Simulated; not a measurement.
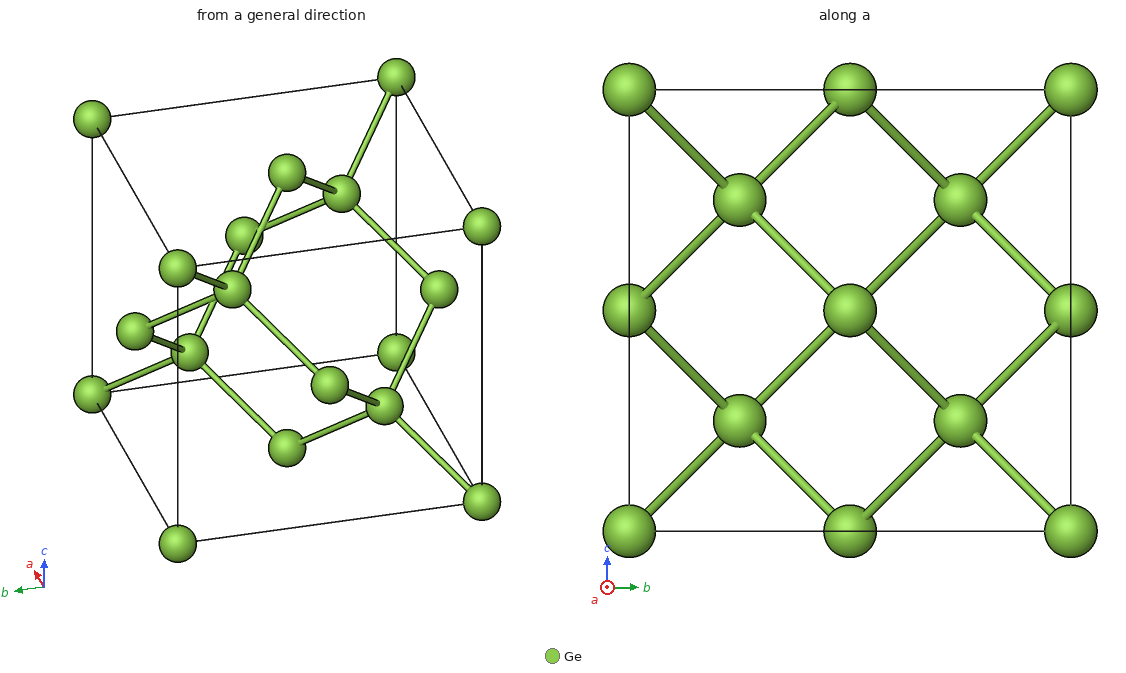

Shown here is a ball-and-stick view of the crystal, taken from a general direction and along the a axis. The wireframe shows the conventional unit cell.

### How many atoms are there in one cell?

8 (germanium), counting shared atoms by their share.

### To which lattice type does it belong?

Face-centred cubic.

### Which atoms are bonded to Ge?

Each Ge has four Ge in a tetrahedral arrangement.

### Does the bonding give isolated units, chains, sheets or a framework?

The bonds build a three-dimensional framework.

Starting structure: a structure as deposited in the Crystallography Open Database. Earlier steps of the study may have refined or changed the cell and positions. A calculation with the program used it as input.
